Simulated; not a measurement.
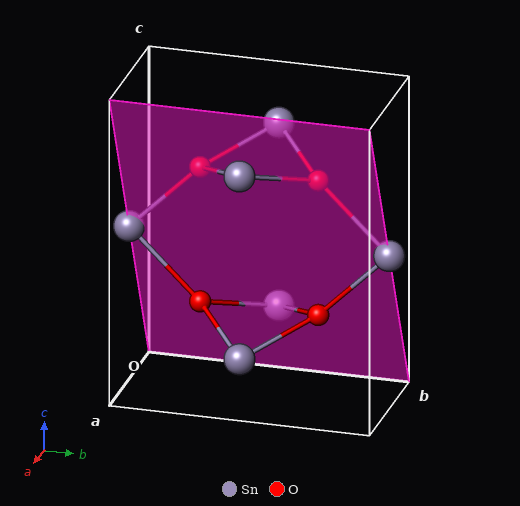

For Sn3O4, the end point of a relaxation with DFT PBEsol, scalar-relativistic, plane waves, PAW: every member of one family of equally spaced planes, hx + ky + lz = a whole number, that cuts the unit cell is shaded (one member passes through the origin O). Geometry calculated from the standardised cell; symmetry tolerance 0.002 Å.

a = 3.013 Å, b = 5.774 Å, c = 7.097 Å, α = 90.00°, β = 90.00°, γ = 90.00°.

> Index the planes.

(1 0 −1); the opposite sign names the same planes. The member next to the origin meets the axes a at 1, b never, c at −1.

> What is the spacing?

d = 2.773 Å.

> Which atoms of the cell lie in these planes (within 0.03 Å)?

1 of the 3 Sn.

> The space group is Pmmm (No. 47). How many reflections hkl are equivalent to this one (itself included), and does it occur?

4 reflections are equivalent in the Laue class mmm. The space group allows the reflection.

A run of the PBEsol cell relaxation behind this (14 atoms in its input) took 5.8 min of wall time on 4 threads of Arm Neoverse V2, with a peak memory of 1.5 GiB. The host was shared, so the time is rough. The program was a development build.
